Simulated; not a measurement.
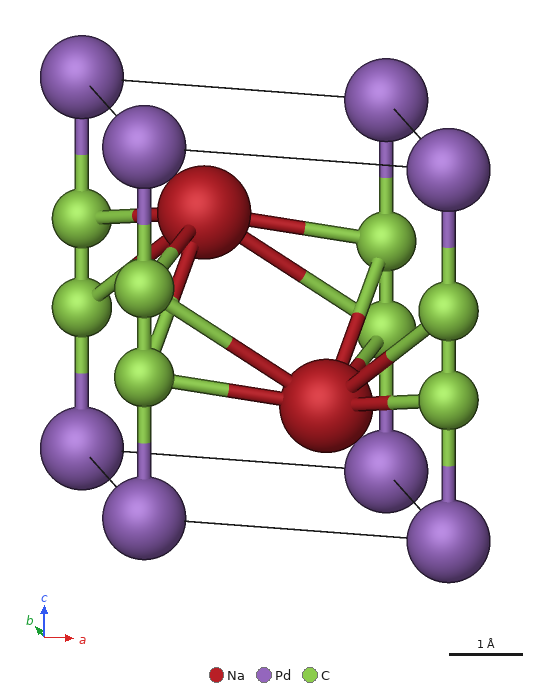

Reference structure: crystalline Na2PdC2 (built on the database structure type) at its r2SCAN-relaxed geometry. Style: ball-and-stick. Shown: the cell of the calculation, slightly off an axis.

Computed with DFT, PBE, plane waves, PAW. Set-up: plane-wave cutoff 420 eV; k-point mesh 6 × 6 × 6; occupations fermi dirac; smearing width 0.02 eV; no spin polarisation.

The variant: The cell is strained by +4.9 % along a and none across it (volume +5.0 %). The atoms were relaxed with r2SCAN under that strain, and this is a single point on that geometry.

What does the calculation give for the changed structure?

Near-neighbour distances before and after: C–Na 2.614 → 2.646 to 2.695 Å, C–Na 3.119 → 3.135 to 3.200 Å. The space group (tolerance 0.01 Å) goes from P-3m1 (No. 164) to C2/m (No. 12). The energy changes by less than 1 meV per atom. Pressure: 1.5 GPa before, 0.2 GPa after. The principal stresses (compression positive) are 1.5 GPa roughly along [0 1 −3], 0.1 GPa roughly along [1 2 0], −1.1 GPa along a. The largest forces, 0.54 eV/Å, act on 2 C atoms of the calculation's cell. The band gap: 0.86 eV before, 0.79 eV after.

The changed structure in the same view:

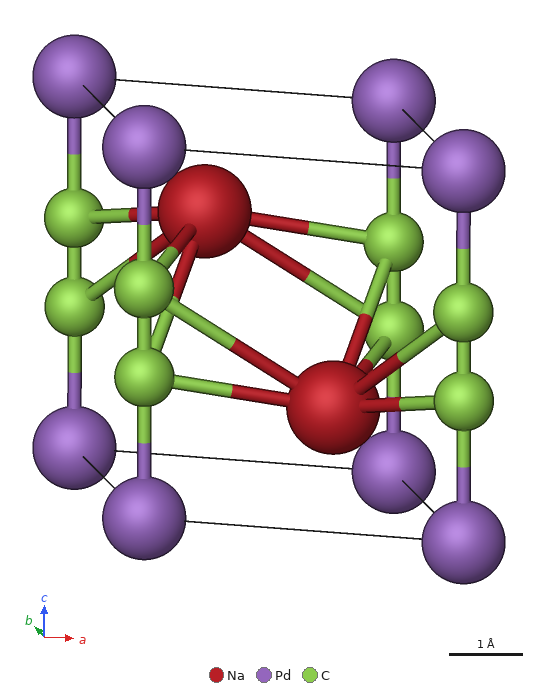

Timing: of two timed runs behind this (PBE single point; inputs of 5 atoms), the shorter took 1.6 s of wall time and the longer 2.8 s, on 4 threads of Arm Neoverse V1. Launch command: `dft run input.yaml --threads 4 --pin off --max-ram 4608MiB --backend cpu --events-out ev --progress --plain --runs-dir out`. The hosts were shared, so the times are rough. The program was a development build.
